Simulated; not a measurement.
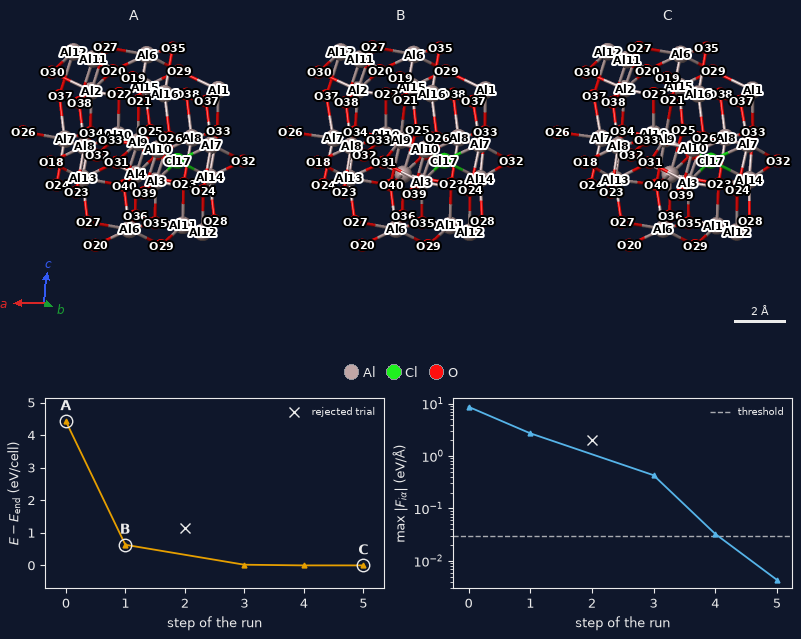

Frames of a relaxation of a defect cell of composition Al16ClO23 (cell charge +1), marked on the history of the run. The picture is a ball-and-stick view of the atoms within 5.0 Å of the atom that moves most (axes of the conventional cell (2 times the calculation's cell) (origin shifted)), seen from a free direction. Lengths and directions refer to the drawn axes.

The calculation used an electronic-structure code, DFT, PBE, plane-wave PAW, default files, scalar-relativistic. Settings: plane-wave cutoff 420 eV; k-point mesh 3 × 3 × 3; occupations fermi dirac; smearing width 0.01 eV; no spin polarisation; atoms relaxed in a fixed cell; force threshold 0.03 eV/Å; at most 40 steps.

> What happens along the run?

After 4 accepted moves (5 points after the start) the energy has fallen by 4.427 eV per cell of the calculation. Largest force component: 8.7 eV/Å at the start, 0.0044 eV/Å at the end. The line search rejected the trial step at point 2 of the run, counted from 0. The largest moves, 0.32 Å, are those of Al9 and Al14. Al9 goes roughly along [2 −1 1]. Largest moves by element: Al 0.32 Å, Cl 0.16 Å, O 0.14 Å. The cell doesn't change. Among the contacts that change: Al3–Cl17 1.973 → 2.222 Å, Al14–Cl17 1.854 → 2.101 Å, Al9–O34 1.973 → 1.761 Å, Al3–O39 1.854 → 1.759 Å. Among the angles between lasting bonds that change: Al3–O31–Al9 93.6° → 106.0°, O25–Al9–O34 90.7° → 103.1°, Cl17–Al9–O25 101.2° → 88.9°. The run took 6.3 min on 1 thread of Arm Neoverse V1, on a shared host, peak memory 0.86 GiB. From step 0 to 1: Al atoms move most (0.20 Å), energy −3.794 eV per cell of the calculation. From step 1 to 5: Al atoms move most (0.12 Å), energy −0.633 eV per cell of the calculation.

Limits of the set-up: the periodic images lie only 7.0 Å apart, so the values are limited by the cell's size; the cell is charged, on a uniform background, and energies carry no finite-size correction.
